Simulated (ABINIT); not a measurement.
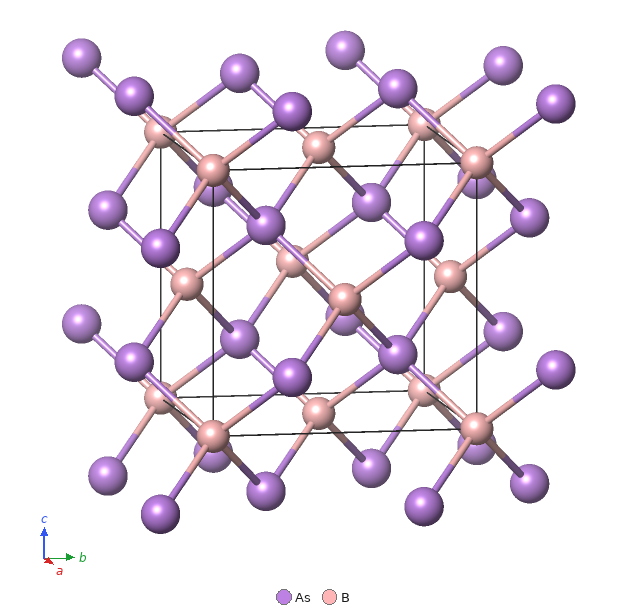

BAs, zinc blende type, space group F-43m (No. 216), a = 4.777 Å, b = 4.777 Å, c = 4.777 Å, α = 90.00°, β = 90.00°, γ = 90.00°. An orthographic ball-and-stick view of the structure, slightly off an axis. The conventional unit cell is drawn as a box. Atoms just outside the outline that bond to atoms inside are added. This one geometry was run with nine functionals. The cell is a structure as deposited in the Crystallography Open Database.

Alike in all runs: ABINIT 10.8.3 (patched build); potentials JTH PAW PBE v2.0; cutoff 490 eV; k mesh 10 × 10 × 10 on the run's cell of 2 atoms; occupations fermi-dirac, width 0.05 eV; no spin polarisation; no spin-orbit coupling.

| level | pressure (GPa) | gap (eV) |
| --- | --- | --- |
| AM05 | -0.9 | 1.12 |
| SCAN | -0.7 | 1.41 |
| r2SCAN | 0.7 | 1.36 |
| PW91 | ? | ? |
| PBE | 2.8 | 1.18 |
| PBEsol | -0.7 | 1.08 |
| RPBE | 5.4 | 1.21 |
| LDA | -3.8 | 1.13 |
| WC | -0.6 | 1.09 |

> Fill in the row of PW91.

Pressure 2.6 GPa; gap 1.20 eV. That is between r2SCAN and PBE in pressure.

> Order the levels by the equilibrium volume that these pressures point to, smallest first.

LDA (-3.8 GPa), AM05 (-0.9 GPa), SCAN and PBEsol (-0.7 GPa), WC (-0.6 GPa), r2SCAN (0.7 GPa), PW91 (2.6 GPa), PBE (2.8 GPa), RPBE (5.4 GPa). A higher pressure at one volume points to a larger equilibrium volume, as long as the bulk moduli are alike; rows a few tenths of a GPa apart can't be told apart.

Gaps are the least found on the k-mesh or band path.

Notes on single rows: SCAN and r2SCAN: totals of a meta-GGA on PAW files have another zero than those of a GGA.

Caveat: rows whose functional differs from that of their potentials carry a shift in pressure and volume, which can reorder them.

Run times: 9 timed runs behind this (inputs of 2 atoms) took 37 s to 2.3 min of wall time each (median 42 s), on one thread of Arm Neoverse V2. Among them: LDA band structure, 37 s; PBE band structure, 40 s; WC band structure, 41 s; PW91 band structure, 43 s; PBEsol band structure, 44 s; SCAN band structure, 2.3 min. Launch command: `abinit run.abi > log 2>&1`. Each time covers all that its run computed. The hosts were shared with other jobs.
